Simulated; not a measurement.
**KZnF₃: density, localisation and related maps**

The calculation's input:

```
crystal:
  lattice:
    - [4.1275598768, 0.0, 0.0]
    - [0.0, 4.1275598768, 0.0]
    - [0.0, 0.0, 4.1275598768]
  atoms:
    - { symbol: K, position: [0.0, 0.0, 0.0] }
    - { symbol: Zn, position: [0.5, 0.5, 0.5] }
    - { symbol: F, position: [0.5, 0.5, 0.0] }
    - { symbol: F, position: [0.0, 0.5, 0.5] }
    - { symbol: F, position: [0.5, 0.0, 0.5] }
basis:
  ecutwfc: 420
kpoints:
  mp_grid: { grid: [6, 6, 6] }
  band_path:
    path:
      - [[0.0, 0.0, 0.0], [0.0, 0.5, 0.0], [0.5, 0.5, 0.0], [0.0, 0.0, 0.0], [0.5, 0.5, 0.5], [0.0, 0.5, 0.0]]
      - [[0.5, 0.5, 0.5], [0.5, 0.5, 0.0]]
    npoints: 14
hamiltonian:
  xc: lda
scf:
  occupations: { method: gaussian, width: 0.02 }
  n_extra_bands: 12
output:
  forces: true
  stress: true
  eigenvalues: true
  populations: true
  dos: { projected: true, de: 0.02, nscf_kmesh: { grid: [9, 9, 9] } }
  bader: true
  write_density: true
  write_potential: true
  elf: true
  volumetric_format: npy
```

Command:

```sh
dft run input.yaml --threads 1 --pin off --max-ram 2560MiB --backend cpu --events-out ev --progress --plain --runs-dir out
```

Below, planes, directions and counts refer to the conventional cell (a = 4.13 Å, b = 4.13 Å, c = 4.13 Å, α = 90.00°, β = 90.00°, γ = 90.00°).

Space group Pm-3m; computed pressure about −8 GPa in this cell.

Theory: DFT LDA, scalar-relativistic, plane waves, PAW.

In a PAW calculation such maps are meaningful between the atoms, not at the nuclei.

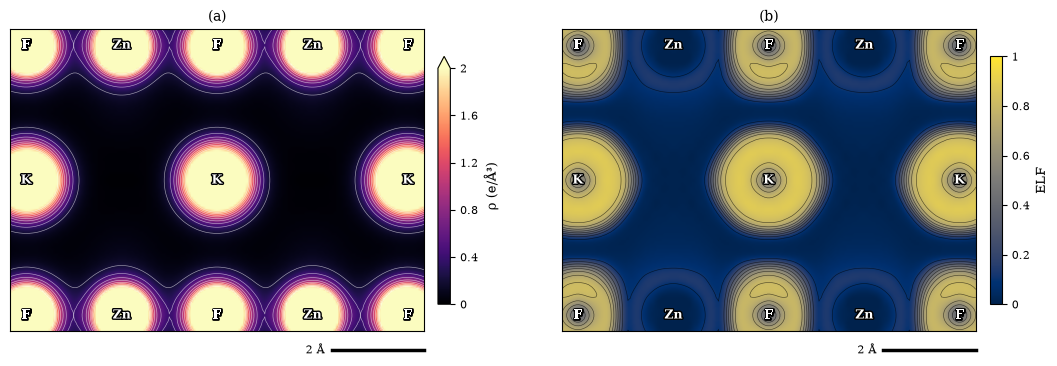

Figure 1. (a) valence charge density (pseudo); (b) electron localisation function on the (110) plane of the conventional cell.

What does the map show?

Answer. The section cuts through K, Zn and F sites.
Zn–F (2.06 Å): ρ is about 0.4 e/Å³ halfway; the ELF peaks at about 0.80 in the valence shell of F, 0.6 Å from its nucleus, and is about 0.15 at the midpoint: no shared electron pair shows on this line.
K–F (2.92 Å): the density is about 0.07 e/Å³ at the midpoint; the ELF is about 0 at the midpoint: a closed-shell, largely ionic contact.
Between the atoms the lowest density in this plane is 0.01 e/Å³.
The features right at K lie inside the PAW spheres, where the map follows smoothed inner orbitals and isn't to be read closely.

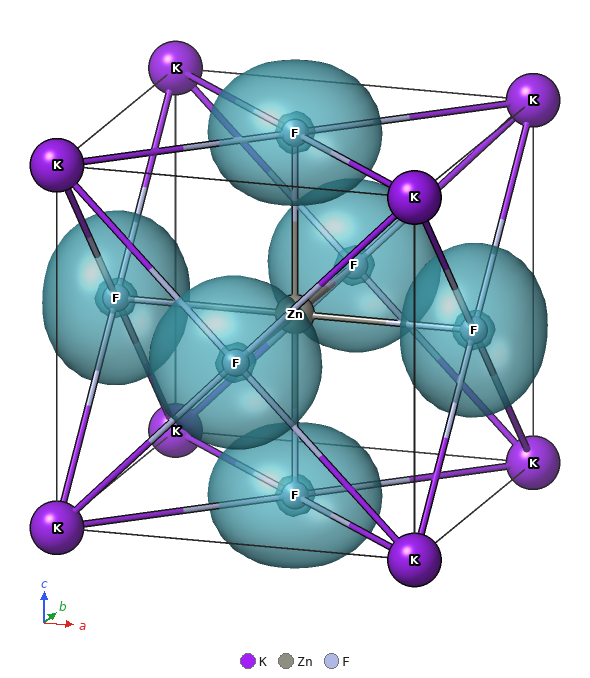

Figure 2. Isosurface of the ELF at 0.6 (cyan), seen slightly off an axis. Core shells and regions of very low density are left out. Sticks mark near contacts.

Describe the localisation domains.

Answer. The ELF exceeds this value in three regions wrapped around F (the valence shell of each), counted in one cell of 5 atoms. Any copies at cell faces, edges or corners count once.

How much charge does the calculation move between the atoms?

Answer. Electrons move from K and Zn towards F. Bader charges: K +0.88, Zn +1.43 and F −0.77 e.

Metal or insulator at this level of theory?

Answer. It is gapped, with a Kohn–Sham gap of 3.5 eV at the computed k-points (the band edges may lie off the mesh, which would make the gap smaller).

The LDA single point behind this (5 atoms in its input) took 32 s of wall time on one thread of Arm Neoverse V2. The host was shared with other jobs. The program was a development build.
